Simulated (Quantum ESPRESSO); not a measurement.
## Electronic-structure run of Pt (part 2 of 2)

Continued. System: Pt (Fm-3m, 1 atom in the cell). Method: Kohn-Sham DFT of a periodic cell, PBEsol, PseudoDojo 0.4.1 SR PBEsol standard, no spin polarisation (Quantum ESPRESSO 7.5); cutoff 1142.88 eV, 12×12×12 k-mesh, fermi-dirac of 0.05 eV. The structure derives from an entry of the Crystallography Open Database.

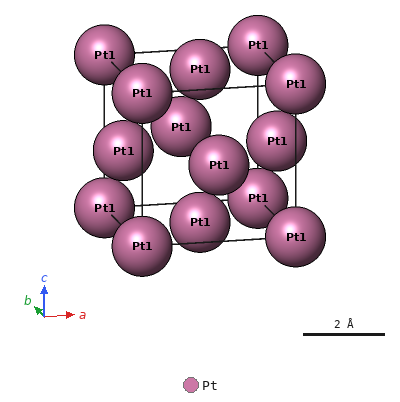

**Figure 1.** The structure (spheres-only view of the cell 4 times as large as that of the calculation, set on its symmetry axes, seen slightly off an axis; atoms are numbered from 1 in the order of the input).

Output, continued
```
   -75.2500 -29.3734 -29.2331 -29.2331  15.8665  18.0043  20.3850  21.2625
    21.2625  22.5616  40.4787  40.4787  40.8209  42.2696  44.3423

          k = 0.4125 0.0589-0.0589 (  1317 PWs)   bands (ev):

   -75.2438 -29.4409 -29.2587 -29.2541  16.4913  17.7458  20.1800  21.5463
    22.2956  22.9459  37.5709  39.3454  40.2282  43.0793  44.4447

          k = 0.4714 0.1179-0.1179 (  1319 PWs)   bands (ev):

   -75.2378 -29.5032 -29.2941 -29.2666  16.9270  17.8682  19.9156  21.4336
    23.4545  24.0924  34.0024  38.7180  38.8048  42.8566  47.1210

          k =-0.1768-0.5303 0.5303 (  1318 PWs)   bands (ev):

   -75.2335 -29.5377 -29.3361 -29.2675  17.1114  18.2761  19.8394  21.2081
    23.5915  26.4203  30.7448  37.4416  38.9305  42.1756  50.0172

          k =-0.1179-0.4714 0.4714 (  1316 PWs)   bands (ev):

   -75.2323 -29.5366 -29.3722 -29.2565  17.3370  18.5339  19.8458  21.0166
    23.1828  28.1120  29.2031  36.2001  40.1626  41.4862  50.6377

          k =-0.0589-0.4125 0.4125 (  1322 PWs)   bands (ev):

   -75.2343 -29.5102 -29.3828 -29.2364  17.6106  18.7482  19.4073  20.9138
    22.4189  26.4943  31.9648  35.4919  41.0937  42.2294  48.1244

          k = 0.0000-0.3536 0.3536 (  1320 PWs)   bands (ev):

   -75.2390 -29.4839 -29.3462 -29.2127  17.5165  18.7439  19.1417  20.8446
    21.6694  25.2674  34.0919  36.3692  40.9953  44.6458  45.9300

          k = 0.4714 0.0000-0.0000 (  1331 PWs)   bands (ev):

   -75.2391 -29.4840 -29.2777 -29.2777  16.5578  17.3475  21.2460  22.3782
    22.3782  22.9852  37.7848  37.7848  38.5097  42.3153  44.4573

          k = 0.5303 0.0589-0.0589 (  1323 PWs)   bands (ev):

   -75.2343 -29.5276 -29.3052 -29.2926  16.6667  17.2079  21.3966  22.4901
    23.4478  23.9402  34.9251  36.8735  37.1149  43.2580  45.5471

          k =-0.1179-0.5893 0.5893 (  1325 PWs)   bands (ev):

   -75.2308 -29.5440 -29.3504 -29.2948  16.8463  17.4333  20.9971  22.2541
    23.6713  26.4208  31.8064  35.7556  36.9495  43.6565  47.4366

          k =-0.0589-0.5303 0.5303 (  1321 PWs)   bands (ev):

   -75.2295 -29.5222 -29.4078 -29.2838  17.1227  17.9411  20.4166  21.9418
    23.3373  29.0870  29.5224  34.2928  38.1138  43.1399  49.9017

          k =-0.0000-0.4714 0.4714 (  1316 PWs)   bands (ev):

   -75.2308 -29.4657 -29.4639 -29.2625  17.5117  18.4893  19.6763  21.5218
    22.7733  27.6859  32.1495  33.0785  40.0572  42.2199  49.8005

          k = 0.5893 0.0000-0.0000 (  1330 PWs)   bands (ev):

   -75.2310 -29.5632 -29.3102 -29.3102  16.4219  16.9081  23.3138  23.4361
    23.4361  23.5208  34.4000  35.5981  35.5981  43.0241  46.0822

          k =-0.0589-0.6482 0.6482 (  1323 PWs)   bands (ev):

   -75.2288 -29.5764 -29.3324 -29.3148  16.4598  16.9146  22.6772  23.1433
    23.7822  25.8754  32.3152  34.7935  35.3583  43.8512  46.5474

          k = 0.0000-0.5893 0.5893 (  1320 PWs)   bands (ev):

   -75.2283 -29.5566 -29.3732 -29.3052  16.7326  17.2788  21.5973  22.7219
    23.6042  28.1293  30.5544  34.0005  36.3187  44.1954  47.6439

          k =-0.7071 0.0000 0.0000 (  1298 PWs)   bands (ev):

   -75.2281 -29.5918 -29.3221 -29.3221  16.2918  16.7546  23.4385  23.9115
    23.9115  25.1016  32.2362  34.7262  34.7262  43.4469  46.6773

          k = 0.2357 0.1179 0.0000 (  1336 PWs)   bands (ev):

   -75.2588 -29.3028 -29.2020 -29.1731  14.8159  18.7832  20.1218  20.3731
    21.0903  22.2640  39.2418  40.1860  42.5789  44.2353  47.4062

          k = 0.2946 0.1768-0.0589 (  1333 PWs)   bands (ev):

   -75.2513 -29.3957 -29.2335 -29.1879  15.8107  18.6337  19.8331  20.5534
    21.4247  22.9172  37.0273  40.1039  42.2424  43.6803  48.3925

          k = 0.3536 0.2357-0.1179 (  1321 PWs)   bands (ev):

   -75.2438 -29.4911 -29.2568 -29.2071  16.5142  19.1167  19.4379  20.3805
    22.2945  23.8622  33.9341  39.3169  40.8898  44.3792  47.5570

          k =-0.2946-0.4125 0.5303 (  1324 PWs)   bands (ev):

   -75.2383 -29.5613 -29.2704 -29.2238  16.6637  19.1446  20.0710  20.3009
    23.0776  25.0806  30.8272  38.6729  40.2341  42.8578  49.2442

          k =-0.2357-0.3536 0.4714 (  1328 PWs)   bands (ev):

   -75.2363 -29.5869 -29.2745 -29.2306  16.6619  19.0389  20.0900  20.7697
    23.3376  26.1730  28.9994  38.4436  40.1944  41.9137  50.4722

          k = 0.3536 0.1179 0.0000 (  1325 PWs)   bands (ev):

   -75.2486 -29.4004 -29.2484 -29.2183  16.1337  18.1297  19.8711  21.2585
    21.4825  22.9276  38.0847  39.7650  41.4540  42.9071  46.4268

          k = 0.4125 0.1768-0.0589 (  1321 PWs)   bands (ev):

   -75.2418 -29.4714 -29.2843 -29.2357  16.9032  18.1478  19.4422  21.2482
    22.3751  23.9443  35.1974  38.7076  40.0443  43.7732  46.9067

          k =-0.2357-0.4714 0.5893 (  1318 PWs)   bands (ev):

   -75.2363 -29.5270 -29.3138 -29.2511  17.1761  18.5894  19.3237  21.0166
    23.1720  25.4678  31.9300  38.3634  38.8889  43.0245  48.5778

          k =-0.1768-0.4125 0.5303 (  1323 PWs)   bands (ev):

   -75.2335 -29.5515 -29.3362 -29.2545  17.2737  18.5865  19.8304  20.7949
    23.3033  27.5254  29.1832  37.7998  38.8097  42.2843  49.5924

          k =-0.1179-0.3536 0.4714 (  1321 PWs)   bands (ev):

   -75.2343 -29.5402 -29.3449 -29.2439  17.3866  18.6438  19.7111  20.7618
    22.9240  26.7504  30.4430  37.0846  39.5318  42.7233  48.7271

          k =-0.0589-0.2946 0.4125 (  1325 PWs)   bands (ev):

   -75.2383 -29.5007 -29.3308 -29.2244  17.4034  18.8600  18.9492  20.9316
    22.1677  25.2790  33.2946  37.1161  40.2108  44.4043  46.6120

          k = 0.0000-0.2357 0.3536 (  1324 PWs)   bands (ev):

   -75.2445 -29.4486 -29.2898 -29.2033  16.8103  18.4419  19.3967  21.1230
    21.3221  24.0358  35.7728  38.2853  41.0780  44.2306  46.9839

          k = 0.4714 0.1179-0.0000 (  1316 PWs)   bands (ev):

   -75.2383 -29.4899 -29.2945 -29.2691  16.8540  17.5343  20.2390  22.3720
    22.4115  23.8756  35.9467  37.3603  38.8764  44.2567  44.6711

          k =-0.1768-0.5303 0.6482 (  1325 PWs)   bands (ev):

   -75.2336 -29.5227 -29.3346 -29.2831  17.1246  17.6825  20.0388  22.0867
    23.2566  25.5917  33.0378  36.4779  37.6759  44.1696  46.9177

          k =-0.1179-0.4714 0.5893 (  1322 PWs)   bands (ev):

   -75.2308 -29.5254 -29.3815 -29.2843  17.3314  18.0930  19.8304  21.6923
    23.4272  27.9676  30.2455  35.6779  37.5622  43.6712  49.0878

          k =-0.0589-0.4125 0.5303 (  1317 PWs)   bands (ev):

   -75.2308 -29.5004 -29.4208 -29.2708  17.6721  18.4014  19.4893  21.3839
    23.0553  28.0692  30.7901  34.4352  38.7158  43.3797  48.9059

          k = 0.0000-0.3536 0.4714 (  1325 PWs)   bands (ev):

   -75.2335 -29.4921 -29.4023 -29.2483  18.0221  18.5763  18.8585  21.2862
    22.4522  26.5948  33.1087  34.2566  39.8599  43.7562  47.3227

          k =-0.1179-0.5893 0.7071 (  1319 PWs)   bands (ev):

   -75.2308 -29.5519 -29.3281 -29.3083  16.7035  17.1310  21.4965  23.0008
    23.4335  25.5447  33.3010  35.2654  36.1919  44.3284  46.0703

          k =-0.0589-0.5303 0.6482 (  1317 PWs)   bands (ev):

   -75.2288 -29.5459 -29.3693 -29.3106  16.9251  17.4031  20.9990  22.5066
    23.7027  27.8384  31.1707  34.3164  36.0106  44.9788  47.4333

          k =-0.0000-0.4714 0.5893 (  1318 PWs)   bands (ev):

   -75.2288 -29.5088 -29.4228 -29.2958  17.2729  17.9572  20.2040  21.9315
    23.4473  29.3423  30.2564  33.3462  37.1724  44.3666  49.7491

          k =-0.7071 0.1179-0.0000 (  1320 PWs)   bands (ev):

   -75.2281 -29.5740 -29.3404 -29.3229  16.5635  16.9894  22.2306  23.0260
    23.9124  26.9781  31.5533  34.4158  35.0922  44.6721  46.5799

          k =-0.2357-0.4714 0.7071 (  1329 PWs)   bands (ev):

   -75.2363 -29.4978 -29.3402 -29.2537  17.6332  18.0695  19.0434  21.8352
    22.3724  25.3834  34.0285  36.1138  39.1202  45.5552  45.6503

          k =-0.1768-0.4125 0.6482 (  1322 PWs)   bands (ev):

   -75.2323 -29.5106 -29.3817 -29.2729  17.8692  18.3212  18.9776  21.5377
    23.0326  27.0426  31.7730  35.3823  38.0779  44.5654  47.5532

          k =-0.1179-0.3536 0.5893 (  1312 PWs)   bands (ev):

   -75.2308 -29.5137 -29.3973 -29.2811  18.0123  18.1267  19.3139  21.2969
    23.2779  28.9784  29.4216  35.6383  37.4009  44.1651  48.5011

          k =-0.1179-0.4714 0.7071 (  1326 PWs)   bands (ev):

   -75.2303 -29.5205 -29.3769 -29.3031  17.4245  17.7885  19.7969  22.1602
    23.4267  27.3782  32.3601  34.1957  36.5857  46.4329  46.4548

          k =-0.0589-0.4125 0.6482 (  1320 PWs)   bands (ev):

   -75.2288 -29.4946 -29.4229 -29.3105  17.6474  18.2224  19.4318  21.6224
    23.6701  29.3857  30.7895  33.4614  36.1188  46.0204  48.2720

          k = 0.0000-0.3536 0.5893 (  1323 PWs)   bands (ev):

   -75.2295 -29.4748 -29.4431 -29.2972  17.9215  18.5824  18.8428  21.4870
    23.4225  28.5355  32.4244  32.5505  36.9464  45.6981  47.7278

          k =-0.7071 0.2357 0.0000 (  1312 PWs)   bands (ev):

   -75.2281 -29.5251 -29.3903 -29.3246  17.2437  17.6861  20.3592  22.0354
    23.9143  29.3851  30.7388  33.3933  35.3655  46.7521  47.7365

          k =-0.7071 0.3536 0.0000 (  1316 PWs)   bands (ev):

   -75.2281 -29.4580 -29.4580 -29.3255  17.7142  18.8221  18.8221  21.3994
    23.9152  30.4627  31.6338  31.6338  35.4131  47.7773  47.7773

     the Fermi energy is    23.4317 ev

!    total energy              =    -261.11388441 Ry
     estimated scf accuracy    <          1.8E-11 Ry
     smearing contrib. (-TS)   =      -0.00114983 Ry
     internal energy E=F+TS    =    -261.11273459 Ry

     The total energy is F=E-TS. E is the sum of the following terms:
     one-electron contribution =     -51.35348213 Ry
     hartree contribution      =      37.97808446 Ry
     xc contribution           =     -47.29614511 Ry
     ewald contribution        =    -200.44119180 Ry

     convergence has been achieved in   8 iterations

     Forces acting on atoms (cartesian axes, Ry/au):

     atom    1 type  1   force =     0.00000000    0.00000000    0.00000000

     Total force =     0.000000     Total SCF correction =     0.000000

     Computing stress (Cartesian axis) and pressure

          total   stress  (Ry/bohr**3)                   (kbar)     P=      -11.40
  -0.00007747   0.00000000   0.00000000          -11.40        0.00        0.00
   0.00000000  -0.00007747   0.00000000            0.00      -11.40        0.00
   0.00000000   0.00000000  -0.00007747            0.00        0.00      -11.40

=------------------------------------------------------------------------------=
   JOB DONE.
=------------------------------------------------------------------------------=
```

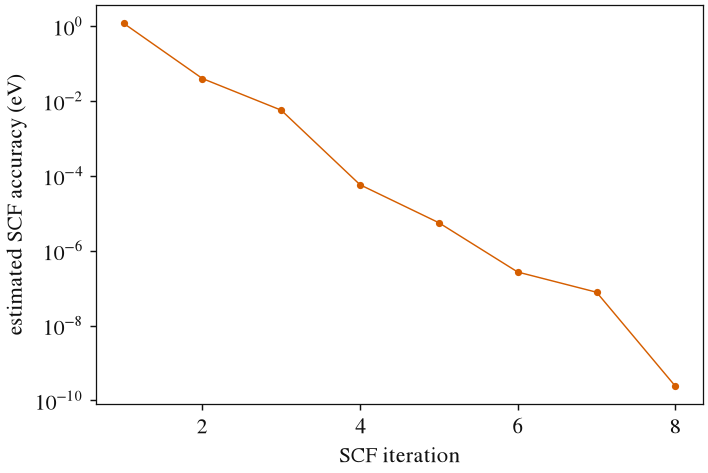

**Figure 2.** Convergence of the self-consistent field: estimated SCF accuracy against the iteration. The field takes 8 iterations in all.

This output came from the following input.

Input
```
&CONTROL
  calculation = 'scf'
  prefix = 'pwscf'
  outdir = './tmp'
  pseudo_dir = './pseudo'
  tprnfor = .true.
  tstress = .true.
  disk_io = 'low'
/
&SYSTEM
  ibrav = 0
  nat = 1
  ntyp = 1
  ecutwfc = 84
  nbnd = 15
  occupations = 'smearing'
  smearing = 'fd'
  degauss = 0.00367493
/
&ELECTRONS
  conv_thr = 2d-10
  electron_maxstep = 120
  mixing_beta = 0.5
/
ATOMIC_SPECIES
Pt   195.0840 Pt.upf
CELL_PARAMETERS angstrom
   0.0000000000    1.9609000000    1.9609000000
   1.9609000000    0.0000000000    1.9609000000
   1.9609000000    1.9609000000    0.0000000000
ATOMIC_POSITIONS crystal
Pt     0.0000000000    0.0000000000    0.0000000000
K_POINTS automatic
12 12 12 0 0 0
```

File bands.in
```
&CONTROL
  calculation = 'bands'
  prefix = 'pwscf'
  outdir = './tmp'
  pseudo_dir = './pseudo'
  disk_io = 'low'
  verbosity = 'high'
/
&SYSTEM
  ibrav = 0
  nat = 1
  ntyp = 1
  ecutwfc = 84
  nbnd = 15
  occupations = 'smearing'
  smearing = 'fd'
  degauss = 0.00367493
/
&ELECTRONS
  conv_thr = 1d-08
  electron_maxstep = 120
  mixing_beta = 0.5
  diago_full_acc = .true.
  startingwfc = 'random'
/
ATOMIC_SPECIES
Pt   195.0840 Pt.upf
CELL_PARAMETERS angstrom
   0.0000000000    1.9609000000    1.9609000000
   1.9609000000    0.0000000000    1.9609000000
   1.9609000000    1.9609000000    0.0000000000
ATOMIC_POSITIONS crystal
Pt     0.0000000000    0.0000000000    0.0000000000
K_POINTS crystal
60
 0.0000000000  0.0000000000  0.0000000000 1
 0.0625000000  0.0000000000  0.0625000000 1
 0.1250000000  0.0000000000  0.1250000000 1
 0.1875000000  0.0000000000  0.1875000000 1
 0.2500000000  0.0000000000  0.2500000000 1
 0.3125000000  0.0000000000  0.3125000000 1
 0.3750000000  0.0000000000  0.3750000000 1
 0.4375000000  0.0000000000  0.4375000000 1
 0.5000000000  0.0000000000  0.5000000000 1
 0.5000000000  0.0625000000  0.5625000000 1
 0.5000000000  0.1250000000  0.6250000000 1
 0.5000000000  0.1875000000  0.6875000000 1
 0.5000000000  0.2500000000  0.7500000000 1
 0.4375000000  0.3125000000  0.7500000000 1
 0.3750000000  0.3750000000  0.7500000000 1
 0.3375000000  0.3375000000  0.6750000000 1
 0.3000000000  0.3000000000  0.6000000000 1
 0.2625000000  0.2625000000  0.5250000000 1
 0.2250000000  0.2250000000  0.4500000000 1
 0.1875000000  0.1875000000  0.3750000000 1
 0.1500000000  0.1500000000  0.3000000000 1
 0.1125000000  0.1125000000  0.2250000000 1
 0.0750000000  0.0750000000  0.1500000000 1
 0.0375000000  0.0375000000  0.0750000000 1
 0.0000000000  0.0000000000  0.0000000000 1
 0.0625000000  0.0625000000  0.0625000000 1
 0.1250000000  0.1250000000  0.1250000000 1
 0.1875000000  0.1875000000  0.1875000000 1
 0.2500000000  0.2500000000  0.2500000000 1
 0.3125000000  0.3125000000  0.3125000000 1
 0.3750000000  0.3750000000  0.3750000000 1
 0.4375000000  0.4375000000  0.4375000000 1
 0.5000000000  0.5000000000  0.5000000000 1
 0.5250000000  0.4500000000  0.5250000000 1
 0.5500000000  0.4000000000  0.5500000000 1
 0.5750000000  0.3500000000  0.5750000000 1
 0.6000000000  0.3000000000  0.6000000000 1
 0.6250000000  0.2500000000  0.6250000000 1
 0.5833333333  0.2500000000  0.6666666667 1
 0.5416666667  0.2500000000  0.7083333333 1
 0.5000000000  0.2500000000  0.7500000000 1
 0.5000000000  0.2857142857  0.7142857143 1
 0.5000000000  0.3214285714  0.6785714286 1
 0.5000000000  0.3571428571  0.6428571429 1
 0.5000000000  0.3928571429  0.6071428571 1
 0.5000000000  0.4285714286  0.5714285714 1
 0.5000000000  0.4642857143  0.5357142857 1
 0.5000000000  0.5000000000  0.5000000000 1
 0.4821428571  0.4821428571  0.5357142857 1
 0.4642857143  0.4642857143  0.5714285714 1
 0.4464285714  0.4464285714  0.6071428571 1
 0.4285714286  0.4285714286  0.6428571429 1
 0.4107142857  0.4107142857  0.6785714286 1
 0.3928571429  0.3928571429  0.7142857143 1
 0.3750000000  0.3750000000  0.7500000000 1
 0.6250000000  0.2500000000  0.6250000000 1
 0.5937500000  0.1875000000  0.5937500000 1
 0.5625000000  0.1250000000  0.5625000000 1
 0.5312500000  0.0625000000  0.5312500000 1
 0.5000000000  0.0000000000  0.5000000000 1
```

Run as:
```bash
OMP_NUM_THREADS=1 mpirun -n 2 pw.x -nk 2 -in pw.in > pw.out
OMP_NUM_THREADS=1 mpirun -n 2 pw.x -nk 2 -in bands.in > bands.out
```

Summary

```csv
quantity,value
outcome,converged
space group (tolerance 0.01 Å),Fm-3m (225)
electrons treated,18
free energy,−3552.6354 eV
Fermi energy of the self-consistent step,23.432 eV
gap on the k-point mesh,none (metallic)
pressure,−1.14 GPa
largest force (length of the vector),under 0.001 eV/Å
hardware,"2 threads of Intel Xeon (Sapphire Rapids), 32 GiB of memory available, shared host"
wall time,16 s (CPU time 32 s)
peak memory,0.18 GiB
```

Remarks

Spin–orbit coupling is left out, which matters for Pt.
